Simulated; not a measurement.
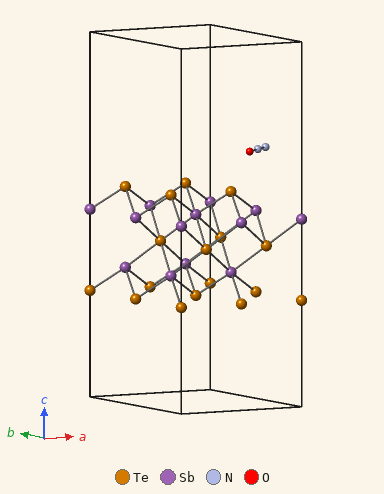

The image is a ball-and-stick drawing of a crystal, viewed from the side at a slight tilt. The simulation cell is drawn as a box. Finite groups of bonded atoms are drawn whole.

Sb₈Te₁₂N₂O, a = 8.55 Å, b = 8.55 Å, c = 25.36 Å, α = 90.00°, β = 90.00°, γ = 120.00°.

Electronic-structure method: unnamed code, DFT PBE+D3(BJ), scalar-relativistic, plane waves, PAW. Parameters: an energy cutoff of 420 eV, 2×2×1 k-mesh, Gaussian smearing of 0.05 eV, no spin polarisation.

Metal or not?

A semiconductor at this level, with a gap of 0.77 eV on the k-mesh (the true edges may lie between mesh points, so the gap can be somewhat smaller).

It goes back to a structure based on an entry of the Crystallography Open Database, from which, or from its relaxed cell, a slab was cut and an adsorbate added. Earlier steps of the study may have refined or changed the cell and positions. It was the input of a calculation with the program.

The PBE+D3(BJ) single point behind this (23 atoms in its input) took 64 s of wall time on 4 threads of Intel Xeon at 2.5 GHz (Skylake/Cascade Lake), with a peak memory of 5.5 GiB. The host was shared, and the program was a development build.
